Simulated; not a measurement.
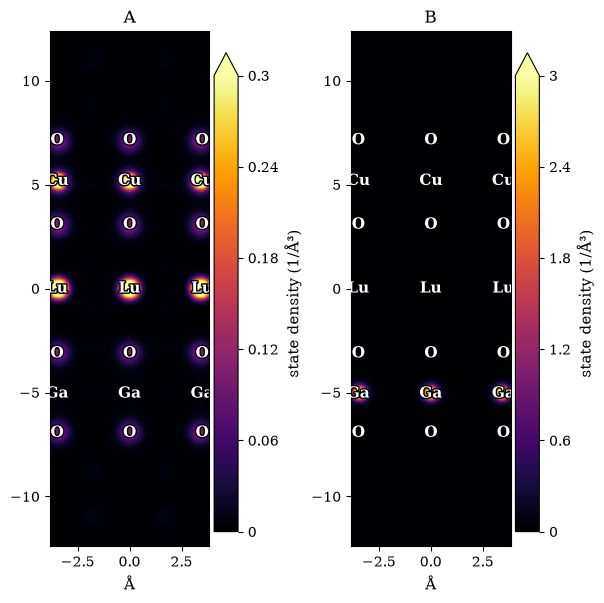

LuGaCuO$_{4}$: densities of the states in two energy windows, on the (100) plane of the conventional cell.

Space group R3m; the calculation finds a residual pressure of about 2 GPa at this fixed cell; spin-polarised. It comes out metallic at this level (no Hubbard term), which in such compounds can be an artefact. Net moment 1.0 μB in the 7-atom cell of the calculation; other magnetic orders weren't tried. The cell comes from a database of computed structures, not from a measurement.

The calculation used DFT PBE, scalar-relativistic, plane waves, PAW.

Core electrons are frozen (PAW), so the fields are smoothed inside the atomic spheres.

Match the panels to the energy ranges (zero at the Fermi level): −15.3 to −14.3 eV and −8.4 to +0.2 eV.

Answer. Panel A: −8.4 to +0.2 eV, a separate group of bands that crosses the Fermi level, mainly O 2p (40 %), Lu 4f (30 %) and Cu 3d (20 %) (semilocal functionals place f levels too near the Fermi level).
Panel B: −15.3 to −14.3 eV, a separate group of bands (semicore or deep states), mainly Ga 3d (95 %).
The characters are Löwdin shares on a minimal set of atomic orbitals.

Run time: 100 s on 2 threads of Arm Neoverse V1, with other jobs on the host, peak memory 1.2 GiB.
